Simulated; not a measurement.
# Li2CuO2 (Immm): one cell, many starting occupations, part 3 of 4

DFT+U has many self-consistent solutions. How far apart do the states of Li2CuO2 (Immm) lie when only the starting occupations change? Cell and atoms stay fixed.

DFT LDA+U (U_eff = 2 eV on Cu d), plane waves, PAW.

### Step 5. Random orbitals: fully mixed, first filling

Contents of input.yaml:

```yaml
crystal:
  lattice:
    - [-1.43011015, 1.82724019, 4.6887005]
    - [1.43011015, -1.82724019, 4.6887005]
    - [1.43011015, 1.82724019, -4.6887005]
  atoms:
    - { symbol: Li, position: [0.7869, 0.2869, 0.5] }
    - { symbol: Li, position: [0.2131, 0.7131, 0.5] }
    - { symbol: Cu, position: [0.5, 0.0, 0.5], spin: 1.0 }
    - { symbol: O, position: [0.3577, 0.3577, 0.0] }
    - { symbol: O, position: [0.6423, 0.6423, 0.0] }
basis:
  ecutwfc: 420
  ecutrho_ratio: 4
kpoints:
  mp_grid: { grid: [8, 8, 8] }
hamiltonian:
  xc: lda
  hubbard:
    sites:
      - { site: 2, l: d, u_eff: 2.0, starting_ns: [{ spin: up, occupation_matrix: s2up }, { spin: down, occupation_matrix: s2down }] }
    occupation_matrices:
      s2up:
        matrix:
          - [0.97, 0.0, 0.0, 0.0, 0.0]
          - [0.0, 0.97, 0.0, 0.0, 0.0]
          - [0.0, 0.0, 0.97, 0.0, 0.0]
          - [0.0, 0.0, 0.0, 0.97, 0.0]
          - [0.0, 0.0, 0.0, 0.0, 0.97]
      s2down:
        matrix:
          - [0.95409, -0.04895, 0.11137, -0.00612, 0.0049]
          - [-0.04895, 0.81937, 0.34268, -0.01883, 0.01506]
          - [0.11137, 0.34268, 0.1904, 0.04284, -0.03427]
          - [-0.00612, -0.01883, 0.04284, 0.96765, 0.00188]
          - [0.0049, 0.01506, -0.03427, 0.00188, 0.96849]
    ns_hold: until_converged
scf:
  occupations: { method: gaussian, width: 0.05 }
  lower_state_search: "off"
  max_iter: 150
output:
  forces: true
  stress: true
  eigenvalues: true
  populations: true
  hubbard: { sites: [{ site: 2, l: d }] }
  write_density: true
  write_potential: true
  elf: true
  volumetric_format: npy
magnetization:
  spin_polarized: true
```

The typed matrices put 0.97 on the chosen orbitals and 0.02 on the others, and are held until the SCF converges, then released.

Run with:

```bash
dft run input.yaml --threads 4 --pin off --max-ram 6144MiB --backend cpu --events-out ev --progress --plain --runs-dir out
```

What it wrote:

```text
Warning: crystal.symmetry: narrowed to the stabiliser of the occupation matrices — unitary ops 8 → 2; lowered by the specified shell (site 2, l: d); largest admitted image defect 4.4e-16, smallest excluded 2.2e-1 — at a splitting's scale: the group the occupation matrices' own texture admits
Warning: RAYON_NUM_THREADS=4 ignored (pool sized by the plan → 4); use --threads N
basis.fft_grid_basis auto: the FFT boxes are laid along the combinations [[1, -1, 0], [0, 1, 0], [0, 1, 1]] of the cell's own vectors, 4.641, 5.231 and 2.860 Å long. The dense box has 32×36×20 points. Along the cell's own vectors, as sized, it would have 36×36×36, 2.02 times as many. Of the 8 symmetry operations that the crystal satisfies within crystal.symmetry.tolerance (time reversal apart; of a slab, those that keep its plane) the dense box along the cell's own vectors carries 8, and the one as laid loses 6 of those. basis.fft_grid_basis: typed keeps the cell's own vectors: state it where this run's energies or levels are differenced outside the engine with another run's, or held beside a run that keeps those vectors. Those combinations have planes normal to reciprocal vector 3, as the cell's own vectors have. Each planar average written beside output.write_density, output.write_potential has a row for each plane of the box: 20. The volumetric files lie along those combinations, not along the cell's own vectors: a cube or XSF file states them, and fields.json those of NumPy files.
Li: projections on atomic orbitals take those of the free atom 1s2 2s1, of charge +0.00 (hamiltonian.pseudopotentials.projection_atoms); the dataset's partial waves leave at most 8.9e-11 of an orbital's norm unspanned inside its sphere
Cu: projections on atomic orbitals take those of the free atom [Ne] 3s2 3p6 3d10 4s1, of charge +0.00 (hamiltonian.pseudopotentials.projection_atoms); the dataset's partial waves leave at most 2.0e-6 of an orbital's norm unspanned inside its sphere
O: projections on atomic orbitals take those of the free atom [He] 2s2 2p4, of charge +0.00 (hamiltonian.pseudopotentials.projection_atoms); the dataset's partial waves leave at most 1.9e-8 of an orbital's norm unspanned inside its sphere
Engine: dft, aarch64-unknown-linux-gnu
Pseudopotentials: kind: paw
Pseudopotential: Li, paw, valence charge 3, recommended cutoff 420 eV (normal), Li.paw
Pseudopotential: Cu, paw, valence charge 19, recommended cutoff 420 eV (normal), Cu.paw
Pseudopotential: O, paw, valence charge 6, recommended cutoff 420 eV (normal), O.paw
Functional definition: SPW92
  exchange = slater_x
  correlation = pw_c
Crystal: 5 atoms, lattice volume = 49.009 Å³
Basis set: ecut = 420 eV, 949 PW (Γ), FFT grids on a1−a2, a2, a2+a3
Bands: 24, of which v1, the nominal top of the filled ones, is band 19 counted from 1 (18 counted from 0)
Symmetry: 2 space group operations
k-points: 260 of 512
Non-local potential: Li, projectors of the file, l = 0: 3, l = 1: 2, l = 2: 1
Non-local potential: Cu, projectors of the file, l = 0: 3, l = 1: 2, l = 2: 3, l = 3: 1
Non-local potential: O, projectors of the file, l = 0: 2, l = 1: 2, l = 2: 1
PAW form: soft (Blöchl's): semilocal exchange-correlation on the pseudo side does not see the compensation charge
PAW frozen core: Cu, regenerated for the run's functional, and the local potential with it (the file was generated under x = pbe(κ = 0.804, μ = 0.2195149727645171), c = pbe(β = 0.06672455060314922))
PAW frozen core: O, regenerated for the run's functional, and the local potential with it (the file was generated under x = pbe(κ = 0.804, μ = 0.2195149727645171), c = pbe(β = 0.06672455060314922))
PAW one-centre angular grid: Li, 110 points (default); XC on 64 Gauss nodes
PAW one-centre angular grid: Cu, 590 points (default); XC on 64 Gauss nodes
PAW one-centre angular grid: O, 110 points (default); XC on 64 Gauss nodes
Initial density: superposition of atomic densities (chi_scale 0.1, normalization cell, long waves kept (reshape's long-wave potential 0.11 eV rms))
Starting moments: Σ|m| = 1 μB on 1 of 5 sites
Initial wavefunctions: pseudopotential atomic-orbital guess
Functional: x = slater, c = lda
SCF iter   1: F=—  HF=-8070.703216 eV  |F-HF|=—  |Δ(HF+E_count)|=         —  Δρ=6.89e-2 (↑2.45e-2 ↓6.89e-2)  dr2=2.01e0  dr2_m=5.64e-1  M=0.822 μB ∫|m|=0.854 μB  β_m=0.30  ethr=3.10e-3  ⟨swp⟩=5.0  Hψ=47631  notcnv=0
preconditioner: auto → Kerker (q_TF=auto, 2.603 Å⁻¹)  [metal: Δε(μ)=0.012 eV  Ē_g=13.115 eV  σ=0.050 eV  W_gap=0.13  n_scr=10 (ndim 8)  ℏωp=26.5 eV  f_vac=0.000  D(μ)=1.09/eV (n_scr^D=6)]
spin=Collinear: Kerker preconditioning applied to the charge; magnetization (m = ρ↑ − ρ↓) channel mixes plain (no charge-response kernel on spin).
SCF iter   2: F=—  HF=-8070.548299 eV  |F-HF|=—  |Δ(HF+E_count)|=   1.55e-1  Δρ=3.05e-2 (↑2.24e-2 ↓3.05e-2)  dr2=1.37e0  dr2_m=1.39e-1  M=0.955 μB ∫|m|=0.997 μB  β_m=0.30  ethr=3.10e-3  ⟨swp⟩=2.0  Hψ=21621  notcnv=0  defer=558
SCF iter   3: F=—  HF=-8070.535549 eV  |F-HF|=—  |Δ(HF+E_count)|=   1.28e-2  Δρ=2.39e-2 (↑1.72e-2 ↓2.39e-2)  dr2=9.18e-1  dr2_m=8.41e-2  M=0.950 μB ∫|m|=0.995 μB  β_m=0.30  ethr=3.10e-3  ⟨swp⟩=2.0  Hψ=14385  notcnv=0  defer=554
SCF iter   4: F=—  HF=-8070.386812 eV  |F-HF|=—  |Δ(HF+E_count)|=   1.49e-1  Δρ=2.00e-2 (↑2.00e-2 ↓9.30e-3)  dr2=1.64e-1  dr2_m=5.88e-2  M=0.915 μB ∫|m|=0.973 μB  β_m=0.30  ethr=2.48e-3  ⟨swp⟩=2.4  Hψ=21391  notcnv=0  defer=568
SCF iter   5: F=—  HF=-8070.345064 eV  |F-HF|=—  |Δ(HF+E_count)|=   4.17e-2  Δρ=1.16e-2 (↑1.16e-2 ↓6.74e-3)  dr2=4.96e-2  dr2_m=3.33e-2  M=0.936 μB ∫|m|=0.994 μB  β_m=0.30  ethr=4.44e-4  ⟨swp⟩=2.8  Hψ=23061  notcnv=0  defer=600
SCF iter   6: F=—  HF=-8070.337408 eV  |F-HF|=—  |Δ(HF+E_count)|=   7.66e-3  Δρ=9.60e-3 (↑7.71e-3 ↓9.60e-3)  dr2=1.94e-2  dr2_m=2.69e-2  M=0.930 μB ∫|m|=0.991 μB  β_m=0.30  ethr=1.34e-4  ⟨swp⟩=2.4  Hψ=18653  notcnv=0  defer=600
SCF iter   7: F=—  HF=-8070.362527 eV  |F-HF|=—  |Δ(HF+E_count)|=   2.51e-2  Δρ=9.90e-3 (↑4.08e-3 ↓9.90e-3)  dr2=1.91e-2  dr2_m=2.10e-2  M=0.925 μB ∫|m|=0.988 μB  β_m=0.30  ethr=5.25e-5  ⟨swp⟩=2.0  Hψ=25180  notcnv=0  defer=601
SCF iter   8: F=—  HF=-8070.359104 eV  |F-HF|=—  |Δ(HF+E_count)|=   3.42e-3  Δρ=6.13e-3 (↑3.33e-3 ↓6.13e-3)  dr2=6.16e-3  dr2_m=9.68e-3  M=0.932 μB ∫|m|=0.998 μB  β_m=1.00  ethr=5.17e-5  ⟨swp⟩=1.4  Hψ=14650  notcnv=0  defer=600
SCF iter   9: F=—  HF=-8070.358971 eV  |F-HF|=—  |Δ(HF+E_count)|=   1.33e-4  Δρ=4.66e-3 (↑1.60e-3 ↓4.66e-3)  dr2=9.56e-3  dr2_m=1.77e-3  M=0.953 μB ∫|m|=1.028 μB  β_m=1.00  ethr=1.67e-5  ⟨swp⟩=2.0  Hψ=22066  notcnv=0  defer=599
SCF iter  10: F=—  HF=-8070.360251 eV  |F-HF|=—  |Δ(HF+E_count)|=   1.28e-3  Δρ=1.54e-3 (↑1.54e-3 ↓9.68e-4)  dr2=1.78e-3  dr2_m=5.93e-5  M=0.954 μB ∫|m|=1.030 μB  β_m=0.30  ethr=1.67e-5  ⟨swp⟩=1.0  Hψ=12978  notcnv=0  defer=598
[... 2 lines left out ...]
spin-set hold released at iteration 11 (site moments contracting): the magnetisation degrees of freedom join the quasi-Newton model from the next iteration; the mixer history was flushed
[... 16 lines left out ...]
SCF iter  27: F=—  HF=-8071.269837 eV  |F-HF|=—  |Δ(HF+E_count)|=   4.25e-2  Δρ=4.88e-3 (↑3.33e-3 ↓4.88e-3)  dr2=5.74e-3  dr2_m=4.88e-3  M=0.998 μB ∫|m|=1.082 μB  β_m=0.40  ethr=4.52e-11  ⟨swp⟩=5.9  Hψ=57931  notcnv=0  defer=166
SCF iter  28: F=—  HF=-8071.271070 eV  |F-HF|=—  |Δ(HF+E_count)|=   1.23e-3  Δρ=4.22e-3 (↑1.34e-3 ↓4.22e-3)  dr2=3.95e-3  dr2_m=2.71e-3  M=0.999 μB ∫|m|=1.083 μB  β_m=0.70  ethr=4.52e-11  ⟨swp⟩=5.0  Hψ=48704  notcnv=0  defer=421
SCF iter  29: F=—  HF=-8071.271897 eV  |F-HF|=—  |Δ(HF+E_count)|=   8.27e-4  Δρ=9.93e-4 (↑2.39e-4 ↓9.93e-4)  dr2=7.02e-4  dr2_m=6.85e-5  M=1.000 μB ∫|m|=1.085 μB  β_m=0.67  ethr=4.52e-11  ⟨swp⟩=4.8  Hψ=43926  notcnv=0  defer=425
SCF iter  30: F=—  HF=-8071.271794 eV  |F-HF|=—  |Δ(HF+E_count)|=   1.03e-4  Δρ=1.93e-4 (↑1.73e-4 ↓1.93e-4)  dr2=3.20e-5  dr2_m=6.19e-6  M=0.999 μB ∫|m|=1.085 μB  β_m=0.77  ethr=4.52e-11  ⟨swp⟩=4.0  Hψ=37537  notcnv=0  defer=458
SCF iter  31: F=—  HF=-8071.271794 eV  |F-HF|=—  |Δ(HF+E_count)|=   7.00e-7  Δρ=4.92e-5 (↑3.56e-5 ↓4.92e-5)  dr2=8.15e-6  dr2_m=1.94e-7  M=0.999 μB ∫|m|=1.084 μB  β_m=0.89  ethr=4.52e-11  ⟨swp⟩=3.0  Hψ=31216  notcnv=0  defer=465
SCF iter  32: F=—  HF=-8071.271794 eV  |F-HF|=—  |Δ(HF+E_count)|=   2.11e-7  Δρ=7.36e-5 (↑3.06e-5 ↓7.36e-5)  dr2=3.72e-6  dr2_m=2.63e-7  M=0.999 μB ∫|m|=1.084 μB  β_m=0.94  ethr=4.52e-11  ⟨swp⟩=3.0  Hψ=26836  notcnv=0  defer=465
SCF iter  33: F=—  HF=-8071.271793 eV  |F-HF|=—  |Δ(HF+E_count)|=   8.36e-7  Δρ=7.67e-6 (↑7.51e-6 ↓7.67e-6)  dr2=4.00e-7  dr2_m=2.24e-10  M=0.999 μB ∫|m|=1.084 μB  β_m=0.97  ethr=4.52e-11  ⟨swp⟩=3.0  Hψ=25950  notcnv=0  defer=466
iter 34 met the thresholds in force, and the SCF goes on: an eigenvalue changes by 0.98 meV, over its tolerance of 0.50 meV (output.eigenvalues, Limitations)
SCF iter  34: F=-8071.271793 eV  HF=-8071.271793 eV  |F-HF|=6.06e-8  |Δ(HF+E_count)|=   1.17e-7  Δρ=4.31e-6 (↑3.23e-6 ↓4.31e-6)  dr2=8.45e-8  dr2_m=6.10e-10  M=0.999 μB ∫|m|=1.084 μB  β_m=0.96  ethr=4.52e-11  ⟨swp⟩=8.9  Hψ=75417  notcnv=0
SCF iter  35: F=-8071.271793 eV  HF=-8071.271793 eV  |F-HF|=1.40e-9  |Δ(HF+E_count)|=   2.19e-8  Δρ=1.17e-6 (↑9.09e-7 ↓1.17e-6)  dr2=4.09e-9  dr2_m=4.81e-11  M=0.999 μB ∫|m|=1.084 μB  ethr=4.52e-11  ⟨swp⟩=5.0  Hψ=62591  notcnv=0
WARN: hamiltonian.hubbard: on 1 of 2 specified blocks the occupation matrix of this SCF's result fails the test of the specified filling. At site 2 ↓ (sites count from 0 in the list of atoms of the cell that this SCF solves) the least filled combination of the orbitals specified full has occupation 0.569, and the fullest combination of the orbitals specified empty has occupation 0.917; the filling counts as kept where the first is at least 0.75 and exceeds the second by more than 0.25. The state of this SCF's result may not hold the specified filling, though these bounds can also misjudge a state that does. This warning does not say which state is lower in energy, or whether the specified filling is a self-consistent state at all; see hamiltonian.hubbard.sites[].starting_ns, Limitations, and scf.initial_density.shell_occupations in the input reference
SCF 1 converged in 35 iterations: F = -8071.271793 eV  dr2 = 4.09e-9
SCF converged after 35 iterations
an eigenvalue changed by more than its tolerance at an iteration that met the thresholds in force, so the SCF went on 1 time: the last check found none over its tolerance
Magnetization: 0.9993 μB (18.9996 up, 18.0004 down)
Absolute magnetization: 1.0733 μB (∫|ρ↑−ρ↓|, with the PAW one-centre terms)
Spin contamination: 0.0015 ħ² per cell (⟨S²⟩ above its minimum at these occupations)
Per-site moments (μB) at R_I (Å): [(0.00524605281860477, 0.8019488519792282), (0.005246052818604799, 0.8019488519792279), (0.5623732904826874, 0.8068408799758963), (0.19684065530313846, 0.8019488519792282), (0.19684065530313843, 0.8019488519792279)]
Free energy (F): -8071.271793 eV
Harris-Foulkes:  -8071.271793 eV  (|F-HF|=1.40e-9)
Internal energy: -8071.271743 eV  (E = F + TS)
E sigma→0 (E₀):  -8071.271768 eV
Entropy (-TS):   -0.000051 eV (-0.010 meV/atom)
Fermi energy:    6.698704 eV
--- Per-component energies (eV) ---
  E_band       = -714.097350
  E_kinetic    = 691.691564
  E_local      = -6642.605350  (includes V_loc(G=0)·N_el)
  E_nonlocal   = 427.352687
  E_hartree    = 2845.180362
  E_xc         = -255.509781
  E_vxc        = -329.950208  (∫ρ·V_xc dr)
  E_hubbard    = 0.334652  (on-site DFT+U / exact-exchange correction)
  E_vhub       = -8.730977  (the Hubbard potential's part of the band-sum identity)
  E_paw        = -1921.431024  (= ΣΔE_a)
  E_vpaw       = -542.218003  (= ΣTr[D̂ρ^β])
  E_aug_tail   = 0.005230  (compensation charges beyond the density's cutoff)
  E_ewald      = -3216.933584
  E_core_change = 0.643503  (= ΣΔE_core)
  E_smearing   = -0.000051  (= −TS)
  E_closure    = -0.000000  (closes the sum)
  Σ components = -8071.271793   (vs F -8071.271793, Δ=0.00e0)
--- Specified on-site occupations, and those of the state reported ---
  electrons in the specified blocks: 8.7500 specified, 9.4003 found
  site 2 (l=d) ↓: largest change of an orbital's occupation 0.9236; electrons 3.9000 specified, 4.4446 found; spectral distance 0.4701
  site 2 (l=d) ↑: largest change of an orbital's occupation 0.0288; electrons 4.8500 specified, 4.9557 found; spectral distance 0.0541
--- Forces (eV/Å), atoms counted from 1 ---
  atom   1  Li     0.00000002    -0.00000003     0.04244957
  atom   2  Li    -0.00000002     0.00000003    -0.04244957
  atom   3  Cu     0.00000000     0.00000000     0.00000000
  atom   4  O     -0.00000013    -0.00000016     0.04307830
  atom   5  O      0.00000013     0.00000016    -0.04307830
  max |Σ_I F_I| component: 0.00e0 eV/Å
--- Stress (GPa, compression-positive) ---
       -6.123727      -0.000001      -0.000001
       -0.000007      -3.700990       0.000000
       -0.000000       0.000000      -8.087369
  P = ⅓ Tr σ = -5.9707 GPa (-59.707 kbar)
--- Band table (eV; the first three rows and the last of 520) ---
  k-point 0 ↑: bands = ["-105.5030", "-63.5453", "-63.5451", "-62.8074", "-36.6733", "-36.4983", "-11.6669", "-10.7341", "0.1169", "0.6373", "1.6005", "2.6760", "3.1825", "3.5179", "3.5492", "4.2771", "4.3004", "4.3187", "6.1573", "8.6581", "11.9795", "16.3276", "16.5839", "17.5291"]
  k-point 1 ↑: bands = ["-105.5028", "-63.5476", "-63.5448", "-62.8073", "-36.6574", "-36.5080", "-11.5629", "-10.7379", "0.3166", "0.6615", "1.6920", "2.5112", "2.7144", "3.2463", "3.8632", "3.9379", "4.1678", "4.3654", "6.1279", "9.1917", "12.6803", "15.1002", "17.3138", "17.5783"]
  k-point 2 ↑: bands = ["-105.5023", "-63.5532", "-63.5441", "-62.8070", "-36.6190", "-36.5314", "-11.2981", "-10.7492", "0.7623", "0.8314", "1.6613", "1.9678", "2.0276", "3.0907", "3.3969", "3.9404", "4.2468", "4.4210", "6.1137", "9.8295", "13.9385", "14.7717", "16.5871", "16.6496"]
  k-point 259 ↓: bands = ["-104.7741", "-62.6567", "-62.6561", "-62.4799", "-36.6626", "-36.4897", "-11.1345", "-10.6776", "0.9907", "2.2830", "2.4738", "2.4956", "3.0822", "3.6149", "3.6900", "3.7615", "4.1356", "5.4325", "7.8426", "9.9102", "12.2467", "16.0319", "17.0441", "17.7345"]
Occupation matrices written to <dir>
--- Löwdin populations: 5 sites ---
  site symbol       q [e]    m [muB]
     0     Li      2.2934    -0.0011
     1     Li      2.2934    -0.0011
     2     Cu     17.9938     0.4887
     3      O      7.0732     0.2527
     4      O      7.0732     0.2527
  spilling = 0.007376 (of n_electrons = 37.000000)
--- Occupation matrices: 1 shell (run DFT+U table (all-electron-ortho-atomic); ε = 8.19e-4) ---
  Cu2 d_3D: site group D2h (mmm)
  Cu2 d_3D up     Tr n = 4.9557  λ = 0.968 0.993 0.997 0.998 0.999  [x2-y2 0.86 Ag(1.00) | xz 1.00 B2g(1.00) | z2 0.86 Ag(1.00) | 2× yz 0.50 B1g(0.50)]
  Cu2 d_3D dn     Tr n = 4.4446  λ = 0.488 0.963 0.997 0.998 0.999  [xz 1.00 B2g(1.00) | x2-y2 0.86 Ag(1.00) | z2 0.86 Ag(1.00) | 2× yz 0.50 B1g(0.50)]
  specified occupation → Cu2 d_3D up: matrix, ‖Δ‖_F = 0.0541, Tr Δ = -0.1057, displaced = 0.0550, d_λ = 0.0541; orbital distance = 0.0000
  specified occupation → Cu2 d_3D dn: matrix, ‖Δ‖_F = 1.0186, Tr Δ = -0.5446, displaced = 0.7068, d_λ = 0.4701; orbital distance = 1.2973
  Tr n, λ and their labels are of the run-group-symmetrised matrices; stabiliser: 8 of 16 elements of G0×{1,Θ} (closed), max defect 2.3e-6 at τ = 1.7e-4
```

Run time: 49 s. Hardware: 4 threads of Arm Neoverse V1, shared host; peak memory 0.86 GiB.

It ends with a gap on the mesh of 0.09 eV, pressure -6.0 GPa, moments in spheres Cu 0.56; O 0.20 μB, largest force component 0.04 eV/Å, 2 symmetry operations imposed. The program reports that the typed filling wasn't kept.

How the shells are filled (orbitals counted by the eigenvalues of the occupation matrices):

| shell | channel | electrons | over 0.8 | 0.2 to 0.8 | under 0.2 |
| --- | --- | --- | --- | --- | --- |
| Cu 3d (atom 3) | up | 4.96 | 5 | 0 | 0 |
| Cu 3d (atom 3) | down | 4.44 | 4 | 1 | 0 |

Axes a, b and c in the maps are those of this run's conventional cell (a, b, c = 2.860, 3.654, 9.377 Å).

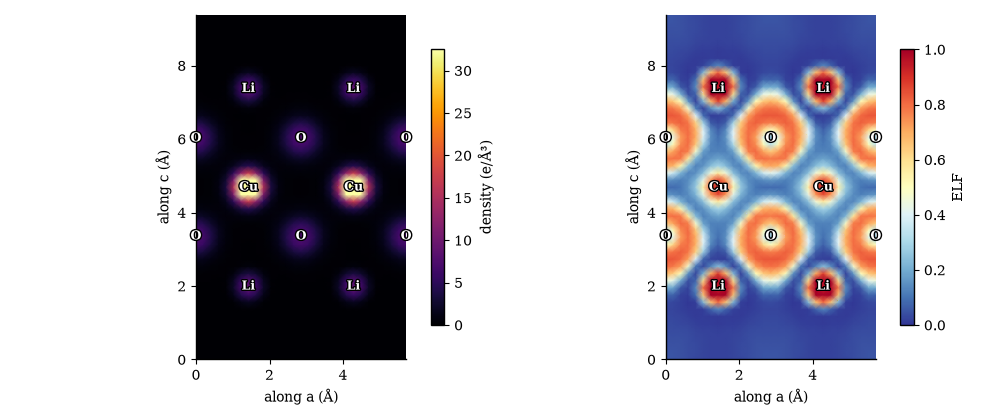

Density (left) and ELF (right) in a lattice plane of the grid's cell (edges 2.86 and 9.38 Å, at 0.000 of the third edge), which holds Li and Cu and O. Only atoms in the plane are labelled; the density scale stops at 32.50 e/Å³. Both are smooth fields of the valence electrons: close to the nuclei they are not physical.

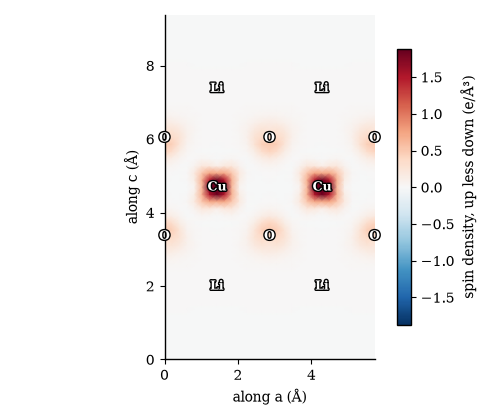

Spin density in a lattice plane of the grid's cell (edges 2.86 and 9.38 Å, at 0.000 of the third edge), which holds Li and Cu and O.

Outside the cores ELF peaks at 0.86 on the O–Li line, 0.7 Å from O.

### Step 6. Random orbitals: drawn by pairs, first filling

input.yaml: that of step 5 with these lines changed.

```diff
@@ -31,8 +31,8 @@
         matrix:
-          - [0.95409, -0.04895, 0.11137, -0.00612, 0.0049]
-          - [-0.04895, 0.81937, 0.34268, -0.01883, 0.01506]
-          - [0.11137, 0.34268, 0.1904, 0.04284, -0.03427]
-          - [-0.00612, -0.01883, 0.04284, 0.96765, 0.00188]
-          - [0.0049, 0.01506, -0.03427, 0.00188, 0.96849]
-    ns_hold: until_converged
+          - [0.495, 0.0, 0.0, 0.0, -0.475]
+          - [0.0, 0.97, 0.0, 0.0, 0.0]
+          - [0.0, 0.0, 0.97, 0.0, 0.0]
+          - [0.0, 0.0, 0.0, 0.97, 0.0]
+          - [-0.475, 0.0, 0.0, 0.0, 0.495]
+    ns_hold: { iters: 5 }
 scf:
@@ -47,6 +47,2 @@
   hubbard: { sites: [{ site: 2, l: d }] }
-  write_density: true
-  write_potential: true
-  elf: true
-  volumetric_format: npy
 magnetization:
```

The typed matrices put 0.97 on the chosen orbitals and 0.02 on the others, and are held for 5 cycles.

Run with:

```bash
dft run input.yaml --threads 4 --pin off --max-ram 6144MiB --backend cpu --events-out ev --progress --plain --runs-dir out
```

What it wrote (excerpt; [...] marks lines left out):

```text
Warning: crystal.symmetry: narrowed to the stabiliser of the occupation matrices — unitary ops 8 → 4; lowered by the specified shell (site 2, l: d); largest admitted image defect 8.9e-16, smallest excluded 9.5e-1 — at a splitting's scale: the group the occupation matrices' own texture admits
Warning: RAYON_NUM_THREADS=4 ignored (pool sized by the plan → 4); use --threads N
[...]
Li: projections on atomic orbitals take those of the free atom 1s2 2s1, of charge +0.00 (hamiltonian.pseudopotentials.projection_atoms); the dataset's partial waves leave at most 8.9e-11 of an orbital's norm unspanned inside its sphere
[...]
WARN: hamiltonian.hubbard: on 1 of 2 specified blocks the occupation matrix of this SCF's result fails the test of the specified filling. At site 2 ↓ (sites count from 0 in the list of atoms of the cell that this SCF solves) the least filled combination of the orbitals specified full has [...]
  spilling = 0.007376 (of n_electrons = 37.000000)
--- Occupation matrices: 1 shell (run DFT+U table (all-electron-ortho-atomic); ε = 6.64e-4) ---
  Cu2 d_3D: site group D2h (mmm)
  Cu2 d_3D up     Tr n = 4.9557  λ = 0.968 0.993 0.997 0.998 0.999  [x2-y2 0.86 Ag(1.00) | xz 1.00 B2g(1.00) | z2 0.86 Ag(1.00) | 2× yz 0.50 B1g(0.50)]
  Cu2 d_3D dn     Tr n = 4.4446  λ = 0.488 0.963 0.997 0.998 0.999  [xz 1.00 B2g(1.00) | x2-y2 0.86 Ag(1.00) | z2 0.86 Ag(1.00) | 2× yz 0.50 B1g(0.50)]
  specified occupation → Cu2 d_3D up: matrix, ‖Δ‖_F = 0.0541, Tr Δ = -0.1057, displaced = 0.0550, d_λ = 0.0541; orbital distance = 0.0000
  specified occupation → Cu2 d_3D dn: matrix, ‖Δ‖_F = 1.0889, Tr Δ = -0.5446, displaced = 0.7595, d_λ = 0.4701; orbital distance = 1.4142
  Tr n, λ and their labels are of the run-group-symmetrised matrices; stabiliser: 8 of 16 elements of G0×{1,Θ} (closed), max defect 5.1e-8 at τ = 1.4e-4
```

It took 14 s on 4 threads of Arm Neoverse V1, shared host; peak memory 0.65 GiB.

End state: a gap on the mesh of 0.09 eV, pressure -6.0 GPa, moments in spheres Cu 0.56; O 0.20 μB, largest force component 0.04 eV/Å, 4 symmetry operations imposed. The program reports that the typed filling wasn't kept.

How the shells are filled (orbitals counted by the eigenvalues of the occupation matrices):

| shell | channel | electrons | over 0.8 | 0.2 to 0.8 | under 0.2 |
| --- | --- | --- | --- | --- | --- |
| Cu 3d (atom 3) | up | 4.96 | 5 | 0 | 0 |
| Cu 3d (atom 3) | down | 4.44 | 4 | 1 | 0 |

[end of part 3 of 4]
